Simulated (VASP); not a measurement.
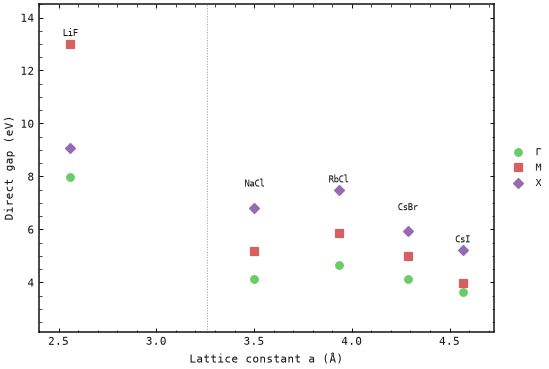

Direct gap at each named k point, for six CsCl-type crystals against the lattice constant, each in its database cell. All by VASP with LDA, without spin-orbit coupling, no moments; potentials: VASP PAW LDA potentials, release 64 (Li_sv, F) (LiF); VASP PAW LDA potentials, release 64 (K_sv, F) (KF); VASP PAW LDA potentials, release 64 (Cl, Na_pv) (NaCl); VASP PAW LDA potentials, release 64 (Rb_sv, Cl) (RbCl); VASP PAW LDA potentials, release 64 (Cs_sv, Br) (CsBr); VASP PAW LDA potentials, release 64 (Cs_sv, I) (CsI).

| compound | a (Å) | k mesh | Γ (eV) | M (eV) | X (eV) | smallest gap found (eV) |
| --- | --- | --- | --- | --- | --- | --- |
| LiF | 2.560 | 10×10×10 | 7.99 | 13.02 | 9.07 | 7.30 |
| NaCl | 3.502 | 8×8×8 | 4.12 | 5.20 | 6.81 | 3.61 |
| RbCl | 3.932 | 6×6×6 | 4.65 | 5.85 | 7.49 | 4.55 |
| CsBr | 4.286 | 6×6×6 | 4.14 | 4.99 | 5.92 | 4.14 |
| CsI | 4.567 | 6×6×6 | 3.63 | 3.99 | 5.23 | 3.54 |

**KF (a = 3.259 Å, dotted line) is left out. Estimate its value at Γ.**

A straight line through the other values at Γ gives 5.94 eV. The run gives 5.96 eV at Γ, 8.25 eV at M and 9.26 eV at X, so the line is within 0.03 eV, though it misses the compounds that it was fitted to by up to 1.33 eV.

**Does the value at Γ follow the lattice constant?**

Loosely: it tends to fall by about 2.0 eV per Å (correlation −0.91). More than one element changes from compound to compound, so size isn't the only cause. The lowest value is 3.63 eV (CsI) and the highest 7.99 eV (LiF).

LDA, GGA and most meta-GGA functionals understate gaps. Spin-orbit coupling is left out, which matters for Cs, I and Br. CsBr and CsI: the cell was derived from a database entry in an earlier step, so it needn't be the measured one. The usual form of LiF is rocksalt. The cell was derived from a database entry in an earlier step, so it needn't be the measured one. The usual form of KF is rocksalt. The cell was derived from a database entry in an earlier step, so it needn't be the measured one. The usual form of NaCl is rocksalt. The usual form of RbCl is rocksalt. The cell was derived from a database entry in an earlier step, so it needn't be the measured one. The cells aren't all at rest for this functional, so they lie at different pressures. In LiF, KF, NaCl, RbCl and CsI the smallest gap is indirect or lies off these points.

Wall-clock times with 2 atoms in the input: LDA single point (5 runs), 3.2 to 19 s each; LDA band structure, 26 s. They ran on one MPI rank of various AMD EPYC and Intel Xeon processors. Launch command: `mpirun -np 1 vasp_std > vasp.out`. This isn't a like-for-like benchmark. The hosts were shared with other jobs.
